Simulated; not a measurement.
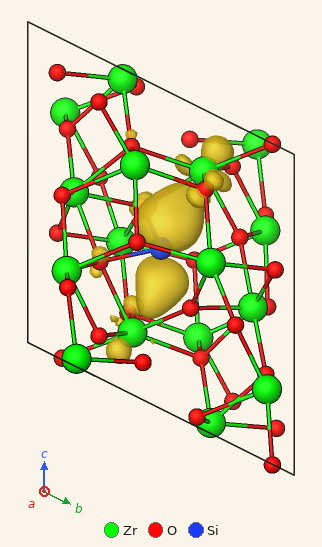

The picture shows: Interstitial Si in ZrO2 (48-site supercell, relaxed). Density of the Kohn–Sham states between −0.77 and −0.62 eV from the Fermi level (set midway between the highest filled and lowest empty level), scaled to one electron: yellow surface at 0.03 1/Å³, in the supercell (defect at the centre) seen along the a axis.

Host space group P2_1/c; k mesh 2×2×2, Gaussian smearing of 0.05 eV; spin-polarised. Periodic copies of the defect are only 8.6 Å apart, so its states may overlap. The defect started at one place with small seeded moments; other sites and spin states weren't tried.

The calculation used DFT PBE, scalar-relativistic, plane waves, PAW.

In a PAW calculation such maps are meaningful between the atoms, not at the nuclei.

**Describe this state.**

The summed density of these states is localised: about 75 % of it stands above the even share that like atoms far from the site hold, and about 65 % lies on the seven atoms within 2.5 Å of the site, out of 49. The largest shares are on the Si atom at the site (30 %), one Zr atom 2.5 Å from the site (15 %), one Zr atom 2.5 Å from the site (10 %) and one O atom 1.8 Å from the site (under 10 %). Shares are sums over atomic cells sized by the Bader volumes. Projected on a minimal set of atomic orbitals, a measure other than the cells, its character is Zr 4d (45 %), Si 3p (30 %) and O 2p (20 %). The window holds 2 spin-orbitals, filled. The perfect supercell's gap on this k mesh is 3.7 eV (semilocal functionals narrow gaps, and a coarse mesh can miss the band edges).

Run times: 4 timed runs behind this (inputs of 48 to 49 atoms) needed 17 s to 8.6 min of wall time each, on 4 threads of Intel Xeon Platinum 8259CL (Skylake/Cascade Lake). Launch command: `dft run input.yaml --threads 4 --pin off --max-ram 10240MiB --backend cpu --events-out ev --progress --plain --runs-dir out`. The hosts were shared, so the times are rough. The program was a development build.
